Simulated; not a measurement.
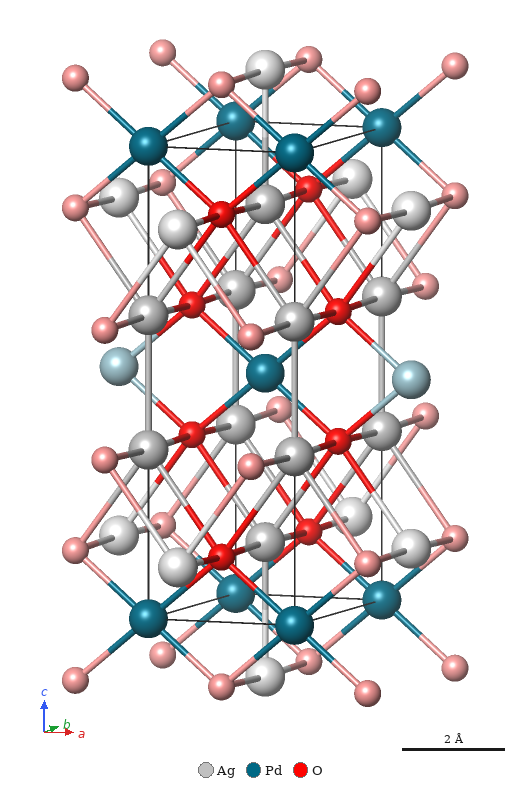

Ball-and-stick model, viewed slightly off an axis. The wireframe shows the conventional unit cell. Every bond is drawn to its end, so some atoms lie outside the box, in fainter colours.

Contacts drawn as bonds: Ag–Ag up to 2.67 Å, Ag–O up to 2.74 Å, O–Pd up to 2.53 Å (cut-off distances).

> Determine the stoichiometry.

Ag2PdO2. The cell holds 4 Ag, 2 Pd, 4 O, counting shared atoms by their share.

> State the lattice type.

Body-centred orthorhombic.

> Which of the 230 space groups is it?

Immm (No. 71), with Ag on 4i, Pd on 2a and O on 4j.

> How many bonds does each kind of atom form?

With the bonds drawn, the coordination numbers are Ag 5, Pd 4 and O 6. Some metal-metal contacts may not be counted.

The model was built from a structure as deposited in the Crystallography Open Database. The cell was then strained or its atoms displaced on purpose. The program was used for an electronic-structure calculation on it.

At this level of theory the run's own cell isn't at rest (forces up to 0.7 eV/Å), so its distances can differ from those at equilibrium, the more so the softer the solid.

Cost: the PBEsol single point behind this (5 atoms in its input) took 3 min of wall time on one thread of Arm Neoverse V2, with a peak memory of 2 GiB. The command was `dft run input.yaml --threads 1 --pin off --max-ram 2560MiB --backend cpu --events-out ev --progress --plain --runs-dir out`. The host was shared with other jobs. The program was a development build.
